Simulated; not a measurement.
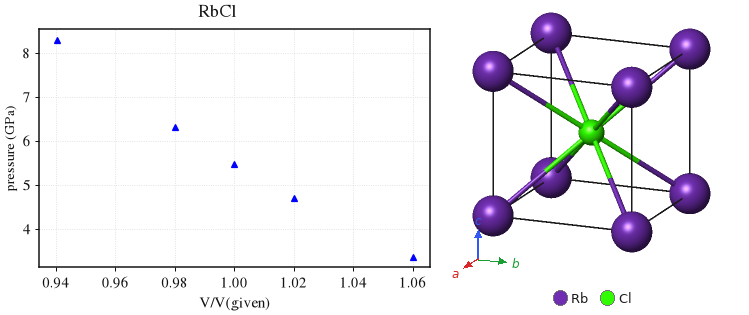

The figure shows the pressure against V/V(given) for RbCl, space group Pm-3m (No. 221). The conventional cell is drawn beside the plot.

Cell as given: a = 3.742 Å, b = 3.742 Å, c = 3.742 Å, α = 90.00°, β = 90.00°, γ = 90.00°; 2 atoms.

Computed with an electronic-structure code: periodic Kohn-Sham DFT of a crystal at fixed atoms, scaled to the stated factor times the given cell; pressure positive in compression. Level: PBE.

method frozen-core PAW; relativity scalar; k mesh 7×7×7; occupations Fermi–Dirac; smearing width 0.02 eV; wave cutoff 420 eV; PAW set soft_2.

V(given) is 26.20 Å³/atom.

How does the pressure vary with V/V(given)?

It falls from 8.295 GPa at V/V(given) 0.941 to 3.362 GPa at 1.060.

Limits of the calculation: the volumes run don't bracket the minimum of the energy, so any equilibrium value is extrapolated.

Cost: 5 timed runs behind this (inputs of 2 atoms) took 1.9 to 8.1 s of wall time each (median 1.9 s), on one thread (processor not recorded). The program was a development build.
